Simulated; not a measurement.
# Geometry relaxation of TaN (part 3 of 3)

TaN (slab, 12 atoms in the cell); DFT PBEsol, scalar-relativistic, plane waves, PAW, no spin polarisation; cutoff 420 eV, 10×6×1 k-mesh, Gaussian smearing of 0.1 eV. The structure derives from an entry of the Crystallography Open Database. The input holds or restrains some coordinates. It belongs to a series of runs on one base structure; here: clean slab, lower half held.

Geometry of the input (Å; fractional positions):
```
2.8960  0.0000  0.0000
0.0000  5.1789  0.0000
0.0000  0.0000  25.0137
N  0.0000  0.3033  0.3398
Ta 0.5000  0.0000  0.3506
Ta 0.0000  0.5000  0.4103
N  0.0000  0.8934  0.4103
Ta 0.5000  0.0000  0.4701
N  0.0000  0.3033  0.4809
N  0.0000  0.8033  0.5191
Ta 0.5000  0.5000  0.5299
Ta 0.0000  0.0000  0.5897
N  0.0000  0.3934  0.5897
Ta 0.5000  0.5000  0.6494
N  0.0000  0.8033  0.6602
```

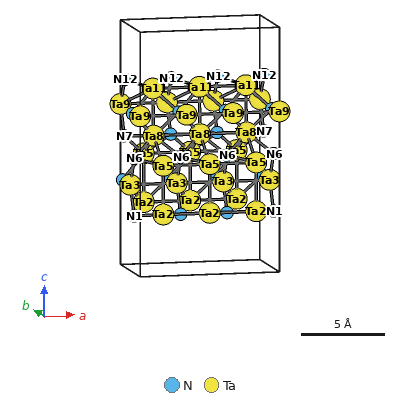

Figure 1. The geometry at step 4 of the log (ball-and-stick view of the 3 × 1 repeat of the cell, with the vacuum cut short, seen slightly off an axis; atoms are numbered from 1 in the order of the input).

**Output, continued**
```
  k-point 0: bands = ["-64.8512", "-64.7746", "-64.5825", "-64.4575", "-64.2611", "-64.1316", "-31.7520", "-31.6420", "-31.5676", "-31.3238", "-31.2245", "-31.2098", "-31.1085", "-31.1056", "-31.0369", "-31.0143", "-30.9394", "-30.8303", "-30.8220", "-30.7692", "-30.7415", "-30.6629", "-30.2789", "-30.2237", "-13.5716", "-12.5017", "-11.7193", "-11.2382", "-10.3476", "-9.8329", "-4.5730", "-3.5621", "-3.3456", "-2.5047", "-2.2237", "-1.5906", "-1.4279", "-1.3555", "-1.0715", "-0.9694", "-0.7633", "-0.3704", "-0.1600", "0.0148", "0.2099", "0.4848", "0.8095", "1.0176", "1.1363", "1.5572", "2.0368", "2.1081", "2.9611", "3.5922", "3.6508", "4.1514", "5.0718", "5.3163", "5.3210", "5.7237", "5.8751", "5.9044", "6.2186", "6.7570", "6.7575", "7.0086"]
  k-point 1: bands = ["-64.8503", "-64.7755", "-64.5825", "-64.4573", "-64.2614", "-64.1317", "-31.7422", "-31.6588", "-31.5596", "-31.3085", "-31.2388", "-31.1965", "-31.1079", "-31.1043", "-31.0393", "-31.0182", "-30.9339", "-30.8298", "-30.8292", "-30.7806", "-30.7416", "-30.6626", "-30.2798", "-30.2243", "-13.4487", "-12.4443", "-11.6955", "-11.3690", "-10.4144", "-9.8630", "-4.4854", "-3.6066", "-3.3697", "-2.7412", "-2.4404", "-1.6722", "-1.4287", "-1.3035", "-1.0222", "-0.9501", "-0.6967", "-0.3761", "0.0015", "0.1159", "0.1495", "0.5874", "0.8190", "0.9026", "1.1631", "1.4325", "1.9942", "2.1279", "2.8843", "3.4483", "3.8579", "4.2121", "5.1444", "5.5253", "5.5561", "5.8582", "5.9054", "6.0546", "6.2248", "6.3916", "6.8127", "7.1089"]
  k-point 2: bands = ["-64.8483", "-64.7774", "-64.5824", "-64.4569", "-64.2618", "-64.1318", "-31.7303", "-31.6892", "-31.5118", "-31.3371", "-31.2284", "-31.1845", "-31.1007", "-31.0943", "-31.0419", "-31.0274", "-30.9278", "-30.8511", "-30.8286", "-30.8002", "-30.7390", "-30.6619", "-30.2816", "-30.2255", "-13.1153", "-12.3957", "-11.6861", "-11.5768", "-10.5764", "-9.9320", "-4.2729", "-3.7840", "-3.4598", "-3.0744", "-2.6011", "-2.0893", "-1.4192", "-1.2406", "-0.8604", "-0.8188", "-0.5345", "-0.1242", "-0.1179", "0.1621", "0.3707", "0.6487", "0.6749", "0.8494", "1.0340", "1.4489", "1.9142", "1.9716", "2.6963", "3.0417", "4.1645", "4.5648", "5.3997", "5.6855", "5.8604", "6.0146", "6.2128", "6.4914", "6.7123", "6.7534", "6.8884", "7.0092"]
  k-point 23: bands = ["-64.7998", "-64.7305", "-64.5375", "-64.4061", "-64.2203", "-64.0893", "-31.9595", "-31.9306", "-31.7628", "-31.5542", "-31.5316", "-31.4645", "-31.2860", "-31.2720", "-31.0907", "-31.0678", "-31.0031", "-30.9239", "-30.8936", "-30.8803", "-30.8579", "-30.7972", "-30.7847", "-30.7014", "-11.9466", "-11.9124", "-11.4510", "-11.3767", "-10.1251", "-9.4193", "-4.0559", "-3.9609", "-3.2653", "-3.0652", "-3.0277", "-2.8126", "-2.7894", "-2.7190", "-1.4900", "-1.1736", "-0.8787", "-0.6384", "-0.6178", "-0.4395", "0.7144", "0.9556", "1.4269", "1.6868", "1.7121", "2.2490", "2.3849", "2.9858", "3.2543", "3.6201", "3.8425", "4.3404", "5.3826", "5.7869", "6.2934", "6.6009", "6.7139", "6.9160", "7.5323", "7.6807", "7.7966", "8.1105"]
--- Relaxed structure (7 steps of the walk, 7 accepted, 0 SCFs on fresh bases) ---
  F+E_penalty+E_count = -61118.70813576 eV   max|allowed force component| = 8.384e-3 eV/Å
  atoms:
    - { symbol: N, position: [0.0, 0.30331452919999996, 0.3398141217] }
    - { symbol: Ta, position: [0.5, 0.0, 0.35057916520000004] }
    - { symbol: Ta, position: [0.0, 0.5, 0.41034749910000007] }
    - { symbol: N, position: [0.0, 0.8933709415, 0.41034749910000007] }
    - { symbol: Ta, position: [0.5, 0.0, 0.47011583300000004] }
    - { symbol: N, position: [0.0, 0.30331452919999996, 0.4808808765] }
    - { symbol: N, position: [0.0, 0.8120351397891427, 0.5214234329629749] }
    - { symbol: Ta, position: [0.5, 0.5007561723573095, 0.5287333915838974] }
    - { symbol: Ta, position: [0.0, -0.0044633561748363615, 0.5941791114907209] }
    - { symbol: N, position: [0.0, 0.3848858408888722, 0.5871159558754706] }
    - { symbol: Ta, position: [0.5, 0.5315047172253073, 0.6430633893141895] }
    - { symbol: N, position: [0.0, 0.765768727317979, 0.6621759201823973] }
```

**Trajectory as extended XYZ (Å, eV, eV/Å), 7 frames, from step=1 to step=7**
```
12
Lattice="2.8960 0.0000 0.0000 0.0000 5.1789 0.0000 0.0000 0.0000 25.0137" Properties=species:S:1:pos:R:3:forces:R:3 step=1 energy=-61118.00392
N     0.0000    1.5708    8.5000    0.0000  -2.3537   1.2757
Ta    1.4480    0.0000    8.7693    0.0000   3.7024   0.9502
Ta    0.0000    2.5895   10.2643    0.0000  -0.6696  -1.7980
N     0.0000    4.6267   10.2643    0.0000  -0.4804  -0.3503
Ta    1.4480    0.0000   11.7593    0.0000  -0.2852  -0.0201
N     0.0000    1.5708   12.0286    0.0000   0.0861  -0.0989
N     0.0000    4.1603   12.9851    0.0000   0.0861   0.0989
Ta    1.4480    2.5895   13.2544    0.0000  -0.2852   0.0201
Ta    0.0000    0.0000   14.7494    0.0000  -0.6696   1.7980
N     0.0000    2.0372   14.7494    0.0000  -0.4804   0.3503
Ta    1.4480    2.5895   16.2444    0.0000   3.7024  -0.9502
N     0.0000    4.1603   16.5137    0.0000  -2.3537  -1.2757
12
Lattice="2.8960 0.0000 0.0000 0.0000 5.1789 0.0000 0.0000 0.0000 25.0137" Properties=species:S:1:pos:R:3:forces:R:3 step=2 energy=-61118.62327
N     0.0000    1.5708    8.5000    0.0000  -2.3321   1.2922
Ta    1.4480    0.0000    8.7693    0.0000   3.6498   1.0054
Ta    0.0000    2.5895   10.2643    0.0000  -0.6528  -1.8390
N     0.0000    4.6267   10.2643    0.0000  -0.4803  -0.3131
Ta    1.4480    0.0000   11.7593    0.0000  -0.3257   0.1791
N     0.0000    1.5708   12.0286    0.0000  -0.0867  -0.0586
N     0.0000    4.1673   13.0136    0.0000   0.1468   0.1194
Ta    1.4480    2.5763   13.2570    0.0000  -0.0577  -0.2007
Ta    0.0000   -0.0340   14.8202    0.0000   0.5156  -0.2905
N     0.0000    2.0057   14.7448    0.0000  -0.0436   0.0083
Ta    1.4480    2.7515   16.1365    0.0000   0.7371  -0.0953
N     0.0000    4.1039   16.4968    0.0000  -1.0697   0.1910
12
Lattice="2.8960 0.0000 0.0000 0.0000 5.1789 0.0000 0.0000 0.0000 25.0137" Properties=species:S:1:pos:R:3:forces:R:3 step=3 energy=-61118.67721
N     0.0000    1.5708    8.5000    0.0000  -2.3161   1.2950
Ta    1.4480    0.0000    8.7693    0.0000   3.6430   1.0047
Ta    0.0000    2.5895   10.2643    0.0000  -0.6279  -1.8973
N     0.0000    4.6267   10.2643    0.0000  -0.4832  -0.3474
Ta    1.4480    0.0000   11.7593    0.0000  -0.0802   0.0367
N     0.0000    1.5708   12.0286    0.0000  -0.0347  -0.2186
N     0.0000    4.1971   13.0189    0.0000   0.0439   0.0169
Ta    1.4480    2.5987   13.2259    0.0000  -0.0753   0.0270
Ta    0.0000    0.0153   14.8114    0.0000   0.2506  -0.1912
N     0.0000    2.0421   14.7117    0.0000  -0.0761  -0.1501
Ta    1.4480    2.8001   16.0868    0.0000   0.1460   0.0430
N     0.0000    4.0872   16.4732    0.0000  -0.3894   0.3791
12
Lattice="2.8960 0.0000 0.0000 0.0000 5.1789 0.0000 0.0000 0.0000 25.0137" Properties=species:S:1:pos:R:3:forces:R:3 step=4 energy=-61118.69770
N     0.0000    1.5708    8.5000    0.0000  -2.3053   1.2961
Ta    1.4480    0.0000    8.7693    0.0000   3.6402   1.0132
Ta    0.0000    2.5895   10.2643    0.0000  -0.6360  -1.8793
N     0.0000    4.6267   10.2643    0.0000  -0.4800  -0.3255
Ta    1.4480    0.0000   11.7593    0.0000  -0.1366   0.1411
N     0.0000    1.5708   12.0286    0.0000  -0.0752  -0.2141
N     0.0000    4.2029   13.0341    0.0000   0.0017   0.0077
Ta    1.4480    2.5926   13.2272    0.0000   0.1101   0.0542
Ta    0.0000    0.0058   14.8411    0.0000   0.0452  -0.1514
N     0.0000    2.0257   14.7082    0.0000  -0.0809  -0.1827
Ta    1.4480    2.7832   16.0919    0.0000  -0.0496  -0.0497
N     0.0000    4.0289   16.5136    0.0000  -0.0336   0.2893
12
Lattice="2.8960 0.0000 0.0000 0.0000 5.1789 0.0000 0.0000 0.0000 25.0137" Properties=species:S:1:pos:R:3:forces:R:3 step=5 energy=-61118.70636
N     0.0000    1.5708    8.5000    0.0000  -2.2880   1.2983
Ta    1.4480    0.0000    8.7693    0.0000   3.6432   1.0195
Ta    0.0000    2.5895   10.2643    0.0000  -0.6654  -1.8882
N     0.0000    4.6267   10.2643    0.0000  -0.4828  -0.3119
Ta    1.4480    0.0000   11.7593    0.0000  -0.1256   0.1131
N     0.0000    1.5708   12.0286    0.0000  -0.1202  -0.3389
N     0.0000    4.2025   13.0417    0.0000   0.0789  -0.0029
Ta    1.4480    2.5943   13.2201    0.0000  -0.0267  -0.0339
Ta    0.0000   -0.0259   14.8641    0.0000  -0.0379  -0.0634
N     0.0000    1.9870   14.6688    0.0000   0.0639   0.1634
Ta    1.4480    2.7441   16.0738    0.0000   0.0285   0.0548
N     0.0000    3.9585   16.5575    0.0000  -0.0679  -0.0107
12
Lattice="2.8960 0.0000 0.0000 0.0000 5.1789 0.0000 0.0000 0.0000 25.0137" Properties=species:S:1:pos:R:3:forces:R:3 step=6 energy=-61118.70799
N     0.0000    1.5708    8.5000    0.0000  -2.2856   1.3007
Ta    1.4480    0.0000    8.7693    0.0000   3.6381   1.0226
Ta    0.0000    2.5895   10.2643    0.0000  -0.6670  -1.8747
N     0.0000    4.6267   10.2643    0.0000  -0.4820  -0.3084
Ta    1.4480    0.0000   11.7593    0.0000  -0.0931   0.1307
N     0.0000    1.5708   12.0286    0.0000  -0.0681  -0.2512
N     0.0000    4.2073   13.0426    0.0000  -0.0200   0.0153
Ta    1.4480    2.5958   13.2262    0.0000  -0.0475  -0.0017
Ta    0.0000   -0.0246   14.8647    0.0000   0.0359  -0.0172
N     0.0000    1.9935   14.6870    0.0000  -0.0110  -0.0085
Ta    1.4480    2.7496   16.0879    0.0000   0.0023  -0.0243
N     0.0000    3.9648   16.5632    0.0000  -0.0013   0.0175
12
Lattice="2.8960 0.0000 0.0000 0.0000 5.1789 0.0000 0.0000 0.0000 25.0137" Properties=species:S:1:pos:R:3:forces:R:3 step=7 energy=-61118.70814
N     0.0000    1.5708    8.5000    0.0000  -2.2849   1.3018
Ta    1.4480    0.0000    8.7693    0.0000   3.6371   1.0229
Ta    0.0000    2.5895   10.2643    0.0000  -0.6661  -1.8796
N     0.0000    4.6267   10.2643    0.0000  -0.4804  -0.3076
Ta    1.4480    0.0000   11.7593    0.0000  -0.1174   0.1331
N     0.0000    1.5708   12.0286    0.0000  -0.0912  -0.2628
N     0.0000    4.2055   13.0427    0.0000  -0.0027  -0.0024
Ta    1.4480    2.5934   13.2256    0.0000   0.0062  -0.0070
Ta    0.0000   -0.0231   14.8626    0.0000   0.0013  -0.0044
N     0.0000    1.9933   14.6859    0.0000   0.0022  -0.0026
Ta    1.4480    2.7526   16.0854    0.0000  -0.0077   0.0084
N     0.0000    3.9659   16.5635    0.0000   0.0036   0.0003
```

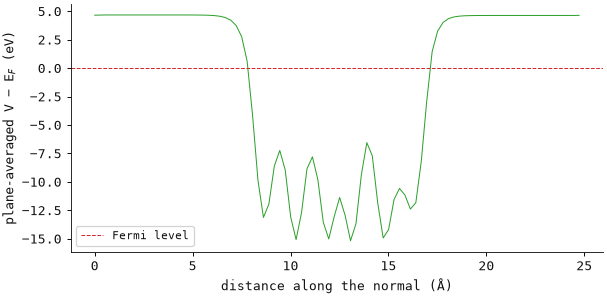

Figure 2. Plane average of the electrostatic potential energy of an electron across the cell, from the Fermi level. The vacuum level lies 4.64 eV above the Fermi level on the upper side and 4.68 eV on the lower.

**Key numbers**

```tsv
quantity	value
outcome	converged under the restraints of the input
electrons treated	108
free energy	−61118.7081 eV
work function, top face	4.64 eV
work function, bottom face	4.68 eV
Fermi energy	3.897 eV
gap on the k-point mesh	none (metallic)
final volume	375.16 Å³
work function (upper face)	4.64 eV
largest force (length of the vector) at the end, held atoms and coordinates included	3.778 eV/Å
wall time	1.8 min (CPU time 3.6 min)
peak memory	0.9 GiB
```

**Remarks**

Spin–orbit coupling is left out, which matters for Ta.

Hardware used: 2 threads of Intel Xeon Platinum 8488C (Sapphire Rapids). The host was shared with other jobs. The program was a development build.
